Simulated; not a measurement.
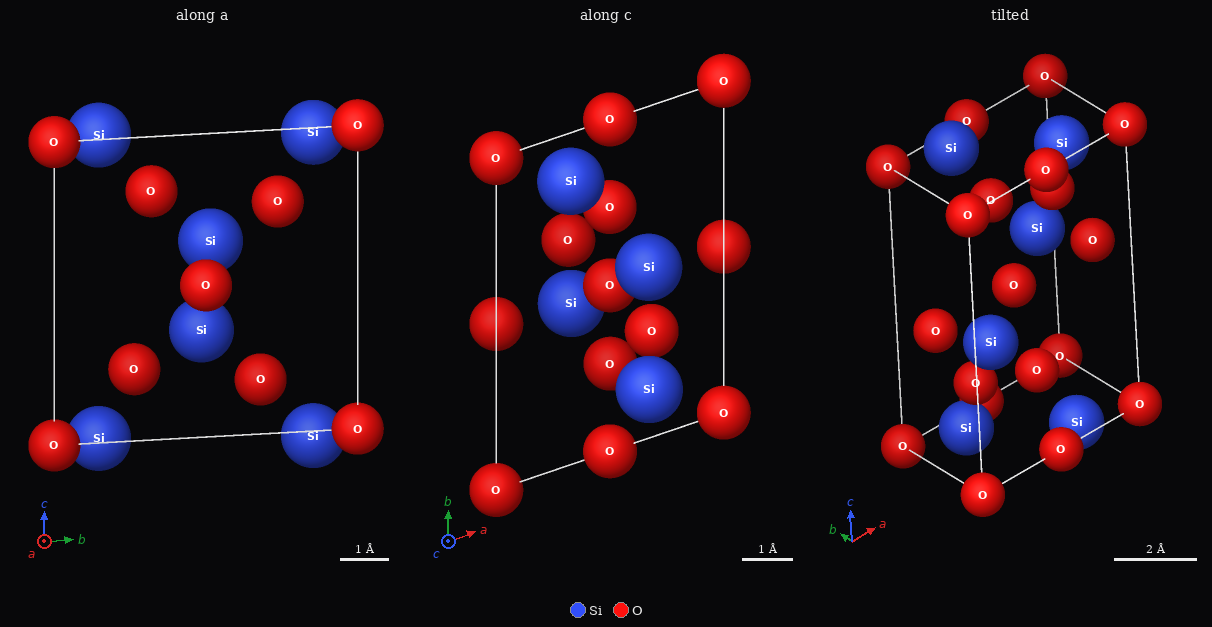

Shown here is a spheres-only view of the crystal, taken along the a axis, along the c axis and slightly off an axis. The conventional unit cell is outlined; an atom on or near a face, edge or corner is repeated at each equivalent position. Cell: a = 5.273 Å, b = 6.850 Å, c = 6.895 Å, α = 79.24°, β = 67.52°, γ = 68.68°.

- The stoichiometry is SiO2.
- Space group P-1 (No. 2), lattice primitive triclinic.
- Content of the cell: 4 Si, 8 O (Z = 4).
- Si is coordinated by four O in a tetrahedral arrangement at about 1.6 Å. O is coordinated by two Si at about 1.6 Å.

The initial geometry was a structure listed in the Materials Project. Later steps of the study changed the cell or its atoms. The atoms were relaxed in a fixed cell with DFT PBE, scalar-relativistic, plane waves, PAW.

Run time: the PBE relaxation behind this (12 atoms in its input) took 2.1 min of wall time on 2 threads of Arm Neoverse V2, with a peak memory of 0.98 GiB. The host was shared, so the time is rough. The program was a development build.
